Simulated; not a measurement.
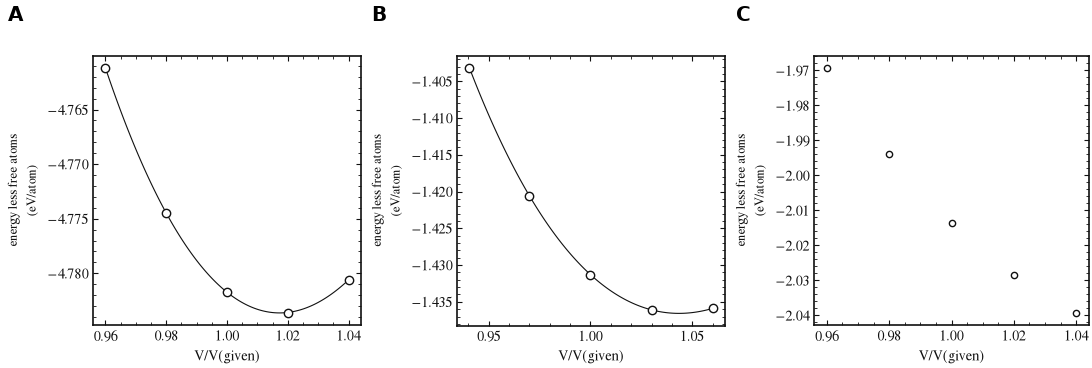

Each panel shows the energy less free atoms against V/V(given) for one of these solids: HgSe, F-43m (No. 216), 28.0 Å³/atom; SrHg, Pm-3m (No. 221), 30.9 Å³/atom; YAu, Pm-3m (No. 221), 23.1 Å³/atom.

Method: periodic Kohn-Sham DFT of a crystal at fixed atoms, scaled to the stated factor times the given cell; pressure positive in compression, energy less spherical unpolarised free atoms. Level: PBE, no spin-orbit coupling.

Which panel belongs to which solid?

A is YAu (energy less free atoms from −4.7836 eV/atom to −4.7612 eV/atom, V0 23.47 Å³/atom, B0 86.4 GPa); B is SrHg (energy less free atoms from −1.4361 eV/atom to −1.4032 eV/atom, V0 32.28 Å³/atom, B0 27.6 GPa); C is HgSe (energy less free atoms from −2.0393 eV/atom to −1.9693 eV/atom).

For HgSe, limits of the calculation: no spin-orbit coupling on heavy atoms; the volumes run don't bracket the minimum of the energy, so any equilibrium value is extrapolated.

For SrHg, limits of the calculation: no spin-orbit coupling on heavy atoms.

For YAu, limits of the calculation: no spin-orbit coupling on heavy atoms.

Cost: 15 timed runs behind this (inputs of 2 atoms) took 6.4 to 40 s of wall time each (median 13 s), on one thread (processor not recorded). Launch command of the longest: `dft run input.yaml --threads 1 --pin off --max-ram 2048MiB --backend cpu --events-out ev --progress --plain --runs-dir out`. The program was a development build.
